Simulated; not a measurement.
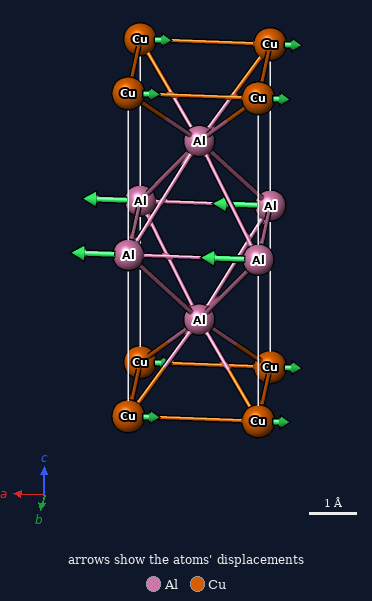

The lowest optical mode of solid Al₃Cu, space group P4/mmm (No. 123), at the zone centre. The green arrows give the relative displacements of the atoms. Style: ball-and-stick. Shown: the cell of the calculation, from a free direction.

Theory: DFT PBE, scalar-relativistic, plane waves, PAW. Settings: plane-wave cutoff 420 eV; k-point mesh 16 × 16 × 6; occupations fermi dirac; smearing width 0.15 eV; no spin polarisation.

The frequencies depend somewhat on the k-mesh and the smearing.

Is the structure stable against all modes at this point?

Yes: this softest mode has a real frequency, and so have all others here. That speaks for this wave vector alone: the rest of the zone isn't judged here. This is the E_u mode (doubly degenerate; one member of the set is drawn) at 91 cm⁻¹, the lowest optical level, infrared-active by symmetry. The Al (2h) atoms hardly move; the Al (1b) sublattice moves against the Cu sublattice, along a; the kinetic energy is shared as Al 71 %, Cu 29 %. In this calculation the crystal has no gap, so free carriers would screen its infrared response.

A run of the PBE phonon calculation behind this took 2.1 min (wall time) on one thread of Intel Xeon 6975P-C (Granite Rapids), with a peak memory of 1.4 GiB. Command: `dft run input.yaml --threads 1 --pin off --max-ram 3072MiB --backend cpu --events-out ev --progress --plain --runs-dir out`. The host was shared with other jobs. The program was a development build.
